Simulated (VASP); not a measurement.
TiS (space group P-6m2, No. 187): a cell listed in the Materials Project, as set up for an electronic-structure calculation.

```
CELL_PARAMETERS angstrom
3.26717 0.00000 0.00000
-1.63359 2.82945 0.00000
0.00000 0.00000 3.21706
ATOMIC_POSITIONS crystal
Ti 0.66667 0.33333 0.00000
S 0.00000 0.00000 0.50000
```

Describe the stacking along c, naming the columns A, B, C as they first turn up.

Ti(A) – S(B) (two layers in 3.22 Å).

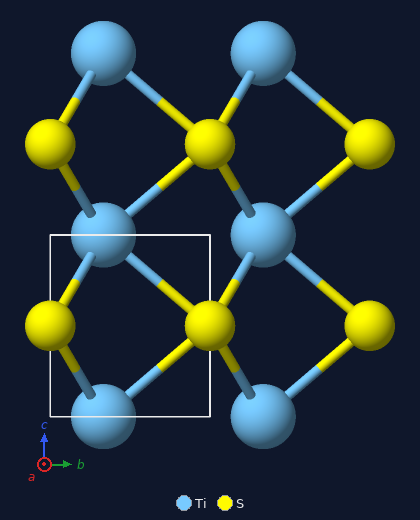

The picture looks along a close-packed row of the hexagonal mesh; c points upwards. Every atom sits on one of the three columns of the mesh; call them A, B, C in the order in which they first turn up. The sequence starts with the first layer at or above the cell's origin.

The PBE single point behind this (2 atoms in its input) took 13 s (wall time) on one MPI rank of Intel Xeon Platinum 8488C (Sapphire Rapids). Command: `mpirun -np 1 vasp_std > vasp.out`. The host was shared, so the time is rough.
